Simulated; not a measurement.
# Run report: AlCu4, geometry relaxation (part 2 of 2)

Continued. System: AlCu4 (20 atoms in the cell). Method: DFT PBEsol, scalar-relativistic, plane waves, PAW, no spin polarisation; cutoff 420 eV, 6×6×6 k-mesh, Gaussian smearing of 0.1 eV. The structure derives from a Materials Project entry. It belongs to a series of runs on one base structure; here: volume × 0.88, shape and atoms relaxed.

Geometry of the input (Å; fractional positions):
```
5.9650  0.0000  0.0000
0.0000  5.9650  0.0000
0.0000  0.0000  5.9650
Al 0.4397  0.9397  0.5603
Al 0.9397  0.5603  0.4397
Al 0.5603  0.4397  0.9397
Al 0.0603  0.0603  0.0603
Cu 0.8093  0.3093  0.1907
Cu 0.3093  0.1907  0.8093
Cu 0.1907  0.8093  0.3093
Cu 0.6907  0.6907  0.6907
Cu 0.0469  0.8752  0.7014
Cu 0.2986  0.5469  0.6248
Cu 0.3752  0.7986  0.9531
Cu 0.5469  0.6248  0.2986
Cu 0.7986  0.9531  0.3752
Cu 0.8752  0.7014  0.0469
Cu 0.9531  0.3752  0.7986
Cu 0.7014  0.0469  0.8752
Cu 0.6248  0.2986  0.5469
Cu 0.4531  0.1248  0.2014
Cu 0.2014  0.4531  0.1248
Cu 0.1248  0.2014  0.4531
```

### Output, continued
```
  k-point 1: bands = ["-95.4593", "-95.4592", "-95.4592", "-95.4592", "-94.8745", "-94.8689", "-94.8677", "-94.8674", "-94.8668", "-94.8665", "-94.8657", "-94.8630", "-94.8629", "-94.8620", "-94.8612", "-94.8612", "-53.0355", "-53.0352", "-53.0350", "-53.0344", "-53.0340", "-53.0340", "-53.0335", "-53.0334", "-52.8809", "-52.8801", "-52.8798", "-52.8797", "-52.4811", "-52.4800", "-52.4795", "-52.4760", "-52.4678", "-52.4673", "-52.4656", "-52.4651", "-52.4642", "-52.4501", "-52.4497", "-52.4496",
      "-52.4275", "-52.4262", "-52.4245", "-52.4190", "-52.4078", "-52.4047", "-52.4022", "-52.3953", "-52.3944", "-52.3930", "-52.3912", "-52.3911", "-52.3278", "-52.3268", "-52.3163", "-52.3142", "-52.2893", "-52.2884", "-52.2839", "-52.2733", "-52.2732", "-52.2664", "-52.2625", "-52.2599", "6.6651", "9.2274", "10.0325", "10.2445", "10.6730", "10.8432", "11.3698", "11.7041", "11.9193", "12.0954", "12.1831", "12.3567", "12.3981", "12.4444", "12.5000", "12.6515",
      "12.7621", "12.7758", "12.8429", "13.0548", "13.0901", "13.1042", "13.1938", "13.1948", "13.2373", "13.3286", "13.3530", "13.3695", "13.4212", "13.4416", "13.4776", "13.5035", "13.5382", "13.6055", "13.6159", "13.6340", "13.6947", "13.7506", "13.8541", "13.8968", "13.9055", "13.9601", "14.0476", "14.1005", "14.1637", "14.2166", "14.2432", "14.2706", "14.2785", "14.3504", "14.4204", "14.4505", "14.4571", "14.5822", "14.5857", "14.6268",
      "14.6316", "14.6720", "14.6968", "14.7991", "14.8280", "14.9879", "14.9951", "15.0175", "15.0386", "15.0964", "15.1034", "15.1180", "15.1705", "15.1902", "15.2156", "15.2170", "15.2362", "15.3124", "15.3434", "15.3468", "15.4597", "15.4887", "15.5210", "15.5436", "15.5510", "15.7044", "15.7525", "15.7984", "15.8601", "15.8728", "16.0465", "16.4105", "16.6023", "16.9243", "16.9391", "17.1191", "17.1732", "17.6340", "17.7031", "18.2237",
      "18.2372", "18.8790", "19.3179", "20.6143", "20.8771", "20.9437", "21.5456", "22.3152", "22.7245", "22.7544", "23.6160", "23.9291", "25.4992", "25.5269", "25.6470", "25.7092", "26.4626", "26.6271", "26.7085", "26.8593", "27.2810", "27.4688", "27.6481", "28.0992", "28.1167", "28.2624", "28.5695", "28.8419", "28.9436", "29.2891"]
  k-point 2: bands = ["-95.4593", "-95.4592", "-95.4592", "-95.4592", "-94.8736", "-94.8707", "-94.8678", "-94.8676", "-94.8664", "-94.8657", "-94.8653", "-94.8637", "-94.8627", "-94.8616", "-94.8614", "-94.8612", "-53.0356", "-53.0351", "-53.0349", "-53.0348", "-53.0342", "-53.0341", "-53.0333", "-53.0331", "-52.8808", "-52.8804", "-52.8797", "-52.8796", "-52.4817", "-52.4799", "-52.4790", "-52.4787", "-52.4671", "-52.4664", "-52.4658", "-52.4652", "-52.4596", "-52.4520", "-52.4499", "-52.4497",
      "-52.4275", "-52.4258", "-52.4234", "-52.4219", "-52.4089", "-52.4054", "-52.3995", "-52.3961", "-52.3951", "-52.3938", "-52.3905", "-52.3903", "-52.3305", "-52.3303", "-52.3092", "-52.3070", "-52.2937", "-52.2930", "-52.2811", "-52.2744", "-52.2728", "-52.2696", "-52.2611", "-52.2587", "7.0195", "8.3559", "10.2371", "10.4081", "10.9076", "10.9393", "11.3101", "11.7616", "11.8194", "11.8611", "12.0393", "12.1438", "12.3029", "12.4921", "12.5264", "12.6395",
      "12.8953", "12.9177", "12.9816", "13.0456", "13.0458", "13.0878", "13.1204", "13.1512", "13.2015", "13.2281", "13.2812", "13.3186", "13.4285", "13.4299", "13.5079", "13.5814", "13.6230", "13.6356", "13.6555", "13.6644", "13.7306", "13.7734", "13.8565", "13.9633", "13.9668", "14.0318", "14.0436", "14.1051", "14.1123", "14.1448", "14.2429", "14.2771", "14.2933", "14.3237", "14.3780", "14.3984", "14.4102", "14.5709", "14.6280", "14.6313",
      "14.6648", "14.7040", "14.8221", "14.8405", "14.9172", "14.9380", "14.9712", "15.0087", "15.0471", "15.1035", "15.1138", "15.1394", "15.1769", "15.2012", "15.2199", "15.2370", "15.2781", "15.2869", "15.3681", "15.3851", "15.4175", "15.4411", "15.5781", "15.5827", "15.6010", "15.6459", "15.7159", "15.7405", "15.8132", "15.8870", "16.0633", "16.2026", "16.4442", "16.4970", "16.7836", "17.1280", "17.1886", "17.5995", "17.6844", "18.9191",
      "18.9705", "19.3653", "19.8266", "19.9294", "20.9801", "21.2721", "21.6612", "21.8255", "23.6566", "23.8402", "24.0320", "24.5789", "24.7513", "24.8958", "25.0201", "25.2244", "25.7814", "25.9198", "26.1494", "26.2341", "26.5392", "26.8559", "27.2944", "27.4129", "28.0026", "28.1977", "28.3471", "28.3974", "28.9194", "29.2313"]
  k-point 23: bands = ["-95.4592", "-95.4592", "-95.4592", "-95.4592", "-94.8703", "-94.8703", "-94.8703", "-94.8703", "-94.8656", "-94.8656", "-94.8656", "-94.8656", "-94.8611", "-94.8611", "-94.8611", "-94.8611", "-53.0351", "-53.0351", "-53.0351", "-53.0351", "-53.0337", "-53.0337", "-53.0337", "-53.0337", "-52.8801", "-52.8801", "-52.8801", "-52.8801", "-52.4796", "-52.4796", "-52.4796", "-52.4796", "-52.4657", "-52.4657", "-52.4657", "-52.4657", "-52.4536", "-52.4536", "-52.4536", "-52.4536",
      "-52.4262", "-52.4262", "-52.4262", "-52.4262", "-52.3973", "-52.3973", "-52.3973", "-52.3973", "-52.3965", "-52.3965", "-52.3965", "-52.3965", "-52.3231", "-52.3231", "-52.3231", "-52.3231", "-52.2752", "-52.2752", "-52.2752", "-52.2752", "-52.2717", "-52.2717", "-52.2717", "-52.2717", "9.1104", "9.1104", "9.1104", "9.1104", "10.0991", "10.0991", "10.0991", "10.0991", "12.2859", "12.2859", "12.2859", "12.2859", "12.4827", "12.4827", "12.4827", "12.4827",
      "12.8688", "12.8688", "12.8688", "12.8688", "13.2187", "13.2187", "13.2187", "13.2187", "13.3314", "13.3314", "13.3314", "13.3314", "13.5027", "13.5027", "13.5027", "13.5027", "13.7440", "13.7440", "13.7440", "13.7440", "13.9778", "13.9778", "13.9778", "13.9778", "14.0098", "14.0098", "14.0098", "14.0098", "14.2373", "14.2373", "14.2373", "14.2373", "14.4204", "14.4204", "14.4204", "14.4204", "14.6051", "14.6051", "14.6051", "14.6051",
      "14.7334", "14.7334", "14.7334", "14.7334", "14.8909", "14.8909", "14.8909", "14.8909", "15.0211", "15.0211", "15.0211", "15.0211", "15.1989", "15.1989", "15.1989", "15.1989", "15.2931", "15.2931", "15.2931", "15.2931", "15.4529", "15.4529", "15.4529", "15.4529", "15.6056", "15.6056", "15.6056", "15.6056", "15.8557", "15.8557", "15.8557", "15.8557", "18.2536", "18.2536", "18.2536", "18.2536", "18.5479", "18.5479", "18.5479", "18.5479",
      "20.4458", "20.4458", "20.4458", "20.4458", "21.1033", "21.1033", "21.1033", "21.1033", "22.2142", "22.2142", "22.2142", "22.2142", "22.4821", "22.4821", "22.4821", "22.4821", "26.8115", "26.8115", "26.8115", "26.8115", "27.5667", "27.5667", "27.5667", "27.5667", "28.0868", "28.0868", "28.0868", "28.0868", "29.0364", "29.0364"]
--- Relaxed structure (3 steps of the walk, 3 accepted, 0 SCFs on fresh bases) ---
  F+E_penalty+E_count = -107518.88552016 eV   max|allowed force component| = 1.102e-3 eV/Å
  atoms:
    - { symbol: Al, position: [0.4395656196012008, 0.9395656196012008, 0.5604343803987993] }
    - { symbol: Al, position: [0.9395656196012008, 0.5604343803987993, 0.4395656196012008] }
    - { symbol: Al, position: [0.5604343803987993, 0.4395656196012008, 0.9395656196012008] }
    - { symbol: Al, position: [0.06043438039879932, 0.06043438039879932, 0.06043438039879932] }
    - { symbol: Cu, position: [0.8096774889463871, 0.30967748894638714, 0.19032251105361297] }
    - { symbol: Cu, position: [0.30967748894638714, 0.19032251105361297, 0.8096774889463871] }
    - { symbol: Cu, position: [0.19032251105361297, 0.8096774889463871, 0.30967748894638714] }
    - { symbol: Cu, position: [0.6903225110536131, 0.6903225110536131, 0.6903225110536131] }
    - { symbol: Cu, position: [0.04668388506534662, 0.8751676768920281, 0.7018015481798576] }
    - { symbol: Cu, position: [0.2981984518201423, 0.5466838850653466, 0.6248323231079719] }
    - { symbol: Cu, position: [0.3751676768920283, 0.7981984518201426, 0.9533161149346535] }
    - { symbol: Cu, position: [0.5466838850653466, 0.6248323231079719, 0.2981984518201423] }
    - { symbol: Cu, position: [0.7981984518201426, 0.9533161149346535, 0.3751676768920283] }
    - { symbol: Cu, position: [0.8751676768920281, 0.7018015481798576, 0.04668388506534662] }
    - { symbol: Cu, position: [0.9533161149346535, 0.3751676768920283, 0.7981984518201426] }
    - { symbol: Cu, position: [0.7018015481798576, 0.04668388506534662, 0.8751676768920281] }
    - { symbol: Cu, position: [0.6248323231079719, 0.2981984518201423, 0.5466838850653466] }
    - { symbol: Cu, position: [0.4533161149346534, 0.12483232310797189, 0.2018015481798577] }
    - { symbol: Cu, position: [0.2018015481798577, 0.4533161149346534, 0.12483232310797189] }
    - { symbol: Cu, position: [0.12483232310797189, 0.2018015481798577, 0.4533161149346534] }
```

### Trajectory as extended XYZ (Å, eV, eV/Å), 3 frames, from step=1 to step=3
```
20
Lattice="5.9650 0.0000 0.0000 0.0000 5.9650 0.0000 0.0000 0.0000 5.9650" Properties=species:S:1:pos:R:3:forces:R:3 step=1 energy=-107518.88501
Al    2.6226    5.6051    3.3424    0.0044   0.0044  -0.0044
Al    5.6051    3.3424    2.6226    0.0044  -0.0044   0.0044
Al    3.3424    2.6226    5.6051   -0.0044   0.0044   0.0044
Al    0.3599    0.3599    0.3599   -0.0044  -0.0044  -0.0044
Cu    4.8274    1.8449    1.1376    0.0127   0.0127  -0.0127
Cu    1.8449    1.1376    4.8274    0.0127  -0.0127   0.0127
Cu    1.1376    4.8274    1.8449   -0.0127   0.0127   0.0127
Cu    4.1201    4.1201    4.1201   -0.0127  -0.0127  -0.0127
Cu    0.2796    5.2208    4.1840   -0.0049  -0.0025   0.0236
Cu    1.7810    3.2622    3.7267   -0.0236  -0.0049   0.0025
Cu    2.2383    4.7635    5.6854   -0.0025  -0.0236   0.0049
Cu    3.2622    3.7267    1.7810   -0.0049   0.0025  -0.0236
Cu    4.7635    5.6854    2.2383   -0.0236   0.0049  -0.0025
Cu    5.2208    4.1840    0.2796   -0.0025   0.0236  -0.0049
Cu    5.6854    2.2383    4.7635    0.0049  -0.0025  -0.0236
Cu    4.1840    0.2796    5.2208    0.0236  -0.0049  -0.0025
Cu    3.7267    1.7810    3.2622    0.0025  -0.0236  -0.0049
Cu    2.7029    0.7442    1.2015    0.0049   0.0025   0.0236
Cu    1.2015    2.7029    0.7442    0.0236   0.0049   0.0025
Cu    0.7442    1.2015    2.7029    0.0025   0.0236   0.0049
20
Lattice="5.9650 0.0000 0.0000 0.0000 5.9650 0.0000 0.0000 0.0000 5.9650" Properties=species:S:1:pos:R:3:forces:R:3 step=2 energy=-107518.88527
Al    2.6224    5.6049    3.3426    0.0024   0.0024  -0.0024
Al    5.6049    3.3426    2.6224    0.0024  -0.0024   0.0024
Al    3.3426    2.6224    5.6049   -0.0024   0.0024   0.0024
Al    0.3601    0.3601    0.3601   -0.0024  -0.0024  -0.0024
Cu    4.8280    1.8455    1.1370    0.0098   0.0098  -0.0098
Cu    1.8455    1.1370    4.8280    0.0098  -0.0098   0.0098
Cu    1.1370    4.8280    1.8455   -0.0098   0.0098   0.0098
Cu    4.1195    4.1195    4.1195   -0.0098  -0.0098  -0.0098
Cu    0.2793    5.2207    4.1847   -0.0034  -0.0019   0.0153
Cu    1.7803    3.2618    3.7268   -0.0153  -0.0034   0.0019
Cu    2.2382    4.7628    5.6857   -0.0019  -0.0153   0.0034
Cu    3.2618    3.7268    1.7803   -0.0034   0.0019  -0.0153
Cu    4.7628    5.6857    2.2382   -0.0153   0.0034  -0.0019
Cu    5.2207    4.1847    0.2793   -0.0019   0.0153  -0.0034
Cu    5.6857    2.2382    4.7628    0.0034  -0.0019  -0.0153
Cu    4.1847    0.2793    5.2207    0.0153  -0.0034  -0.0019
Cu    3.7268    1.7803    3.2618    0.0019  -0.0153  -0.0034
Cu    2.7032    0.7443    1.2022    0.0034   0.0019   0.0153
Cu    1.2022    2.7032    0.7443    0.0153   0.0034   0.0019
Cu    0.7443    1.2022    2.7032    0.0019   0.0153   0.0034
20
Lattice="5.9650 0.0000 0.0000 0.0000 5.9650 0.0000 0.0000 0.0000 5.9650" Properties=species:S:1:pos:R:3:forces:R:3 step=3 energy=-107518.88552
Al    2.6220    5.6045    3.3430   -0.0006  -0.0006   0.0006
Al    5.6045    3.3430    2.6220   -0.0006   0.0006  -0.0006
Al    3.3430    2.6220    5.6045    0.0006  -0.0006  -0.0006
Al    0.3605    0.3605    0.3605    0.0006   0.0006   0.0006
Cu    4.8297    1.8472    1.1353   -0.0008  -0.0008   0.0008
Cu    1.8472    1.1353    4.8297   -0.0008   0.0008  -0.0008
Cu    1.1353    4.8297    1.8472    0.0008  -0.0008  -0.0008
Cu    4.1178    4.1178    4.1178    0.0008   0.0008   0.0008
Cu    0.2785    5.2204    4.1863   -0.0011  -0.0010  -0.0002
Cu    1.7788    3.2610    3.7271    0.0002  -0.0011   0.0010
Cu    2.2379    4.7613    5.6865   -0.0010   0.0002   0.0011
Cu    3.2610    3.7271    1.7788   -0.0011   0.0010   0.0002
Cu    4.7613    5.6865    2.2379    0.0002   0.0011  -0.0010
Cu    5.2204    4.1863    0.2785   -0.0010  -0.0002  -0.0011
Cu    5.6865    2.2379    4.7613    0.0011  -0.0010   0.0002
Cu    4.1863    0.2785    5.2204   -0.0002  -0.0011  -0.0010
Cu    3.7271    1.7788    3.2610    0.0010   0.0002  -0.0011
Cu    2.7040    0.7446    1.2037    0.0011   0.0010  -0.0002
Cu    1.2037    2.7040    0.7446   -0.0002   0.0011   0.0010
Cu    0.7446    1.2037    2.7040    0.0010  -0.0002   0.0011
```

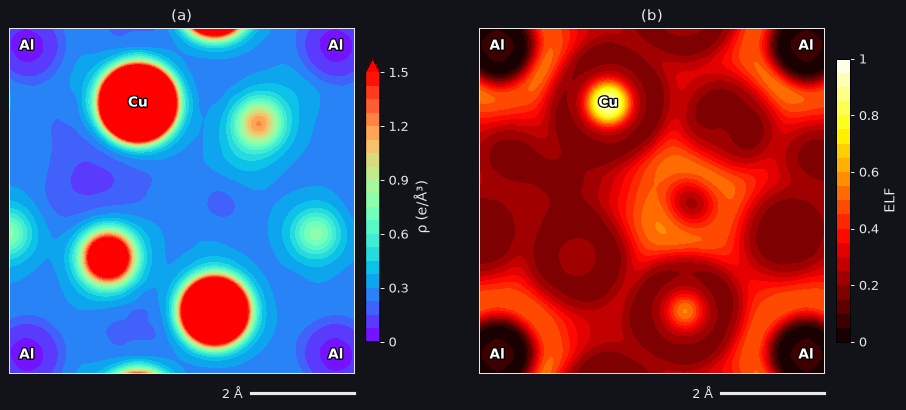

*(a) valence electron density; (b) ELF on the (010) plane of the conventional cell.*

Al–Cu (2.41 Å): the density is about 0.34 e/Å³ at the midpoint; the ELF is about 0.40 at the midpoint, as expected for nearly free electrons, as in a simple metal. Away from the nuclei the density in this plane falls to 0.13 e/Å³ at its lowest. The strong features right at Cu lie inside the PAW spheres (semicore, d or f shells) and say nothing about bonding. The fields are those of the smooth PAW valence density.

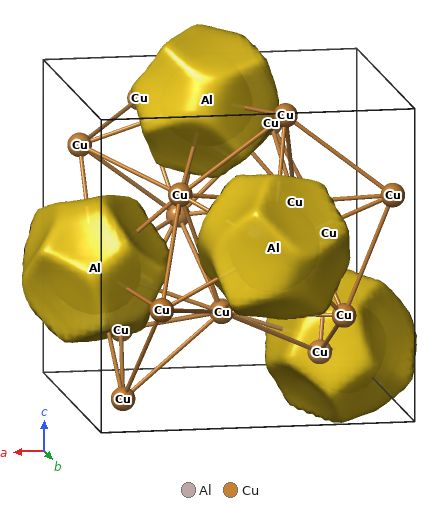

*Isosurface of the electron localisation function at 0.4 (yellow), seen at an oblique angle. Core shells and regions of very low density are left out. Sticks mark near contacts. The outline is the cell set on symmetry axes.*

Values along some short contacts: Al–Cu (2.25 Å): the ELF is about 0.40 at the midpoint, as expected for nearly free electrons, as in a simple metal. Cu–Cu (2.40 Å): the ELF is about 0.25 at the midpoint (no shared electron pair).

Cost: a run of the PBEsol relaxation behind this (20 atoms in its input) took 79 s of wall time on 4 threads of virtual AMD Turin (Zen 5), with a peak memory of 1.6 GiB. Launch command: `dft run input.yaml --threads 4 --pin off --max-ram 10240MiB --backend cpu --events-out ev --progress --plain --runs-dir out`. The host was shared with other jobs. The program was a development build.
